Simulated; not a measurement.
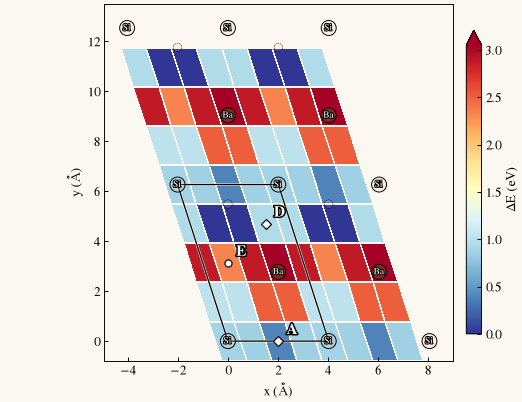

Si on a BaSi₂(101) slab cut from the P-3m1 phase (9 atoms of substrate and one adsorbate in a 1 × 1 cell). One Si atom a 1 × 1 cell is placed over a mesh of places on the rigid (1 0 1) surface, and only its height is relaxed. Places are given modulo a cell vector. The map is drawn in real space over the plane of the surface. The scan uses a 4 × 4 grid. All energies are given in eV relative to the lowest grid point. The relaxed height changes by up to 1.3 Å between neighbouring points. With one adsorbate in each 1 × 1 cell, its nearest image is 4.0 Å away, so neighbouring adsorbates interact. All numbers below come from DFT PBEsol, scalar-relativistic, plane waves, PAW.

Drawn: one coloured cell a grid point, labelled circles for the atoms of the top layer and small ones for the second layer, the outline of one cell of the 2 × 2 shown, one colour for all values above the top of the scale, lettered points.

Q: Is D the lowest point of the computed grid?

A: No. D lies 0.95 eV above the lowest grid point, which is at (1/4, 3/4) of the cell vectors [nearest 1 Si at 2.40 Å].

Q: Rank the lettered points by energy, lowest first.

A: A (0.38 eV), D (0.95 eV), E (2.34 eV).
